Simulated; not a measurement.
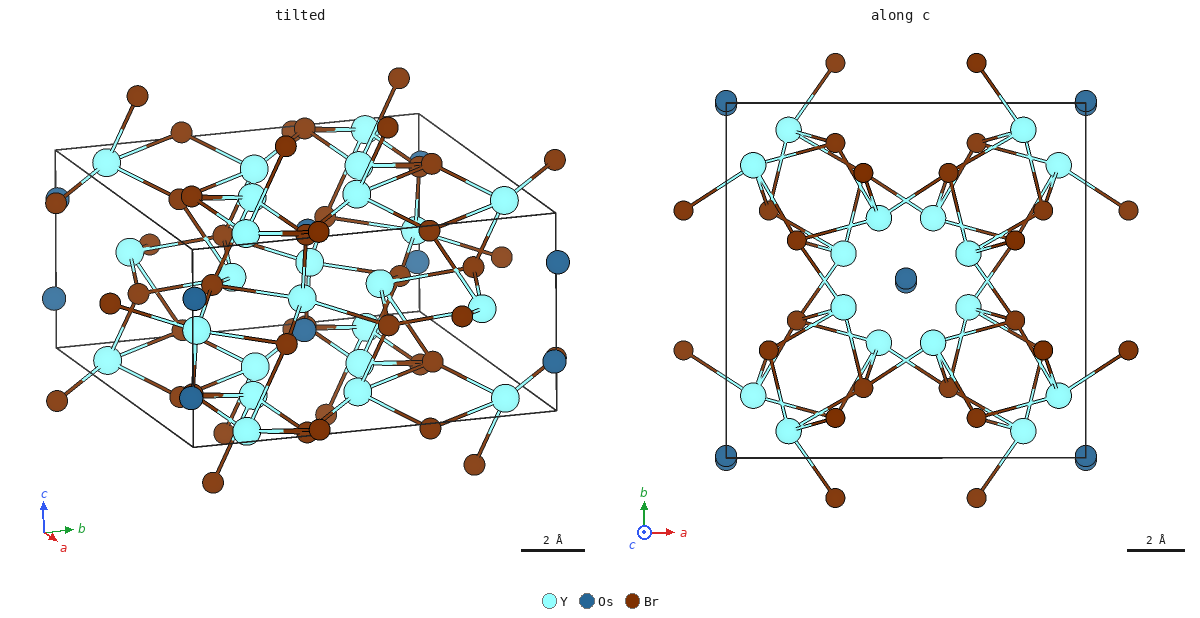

This ball-and-stick model is shown slightly off an axis and along the c axis. The conventional unit cell is drawn as a box. Some atoms of the next cells are drawn as well.

Y4OsBr4, space group C2/c (No. 15), a = 12.655 Å, b = 12.488 Å, c = 6.595 Å, α = 90.00°, β = 90.78°, γ = 90.00°. Provenance: a structure listed in the Materials Project. Earlier steps of the study may have refined or changed the cell and positions. It went into a calculation with the program.

This one geometry was computed with an electronic-structure code (DFT, plane waves, PAW) at five levels of theory: PBE0, PBE, r2SCAN, PBE with spin-orbit coupling and HSE06. It was relaxed beforehand with r2SCAN.

Question: How does the band gap change with the level of theory?

Answer: PBE with spin-orbit coupling: a gap of 0.59 eV, indirect; PBE: a gap of 0.70 eV, indirect; r2SCAN: a gap of 0.93 eV, indirect; HSE06: a gap of 1.33 eV, indirect; PBE0: a gap of 2.03 eV, indirect.

Question: Collect the results in a table.

Answer:
| level | cutoff (eV) | k-mesh of the run's cell | gap (eV) | pressure (GPa) |
| --- | --- | --- | --- | --- |
| PBE0 | 420 | 2×2×2 | 2.03 | -0.2 |
| PBE | 420 | 4×4×4 | 0.70 | 0.6 |
| r2SCAN | 500 | 4×4×4 | 0.93 | 0.0 |
| PBE with spin-orbit coupling | 420 | 4×4×4 | 0.59 | 0.6 |
| HSE06 | 420 | 2×2×2 | 1.33 | -0.2 |

Gaps are taken on the k-mesh, the band path or extra points of each run.

Run times: 5 timed runs behind this (inputs of 18 atoms) needed 11 s to 2.1 min of wall time each (median 27 s), on one NVIDIA H100 GPU, with 4 threads of AMD EPYC 7R13 (Zen 3). For example: r2SCAN single point, 11 s; PBE band structure, 23 s; HSE06 single point, 99 s; PBE0 single point, 2.1 min. Each time covers all that its run computed. The hosts were shared, so the times are rough. The program was a development build.
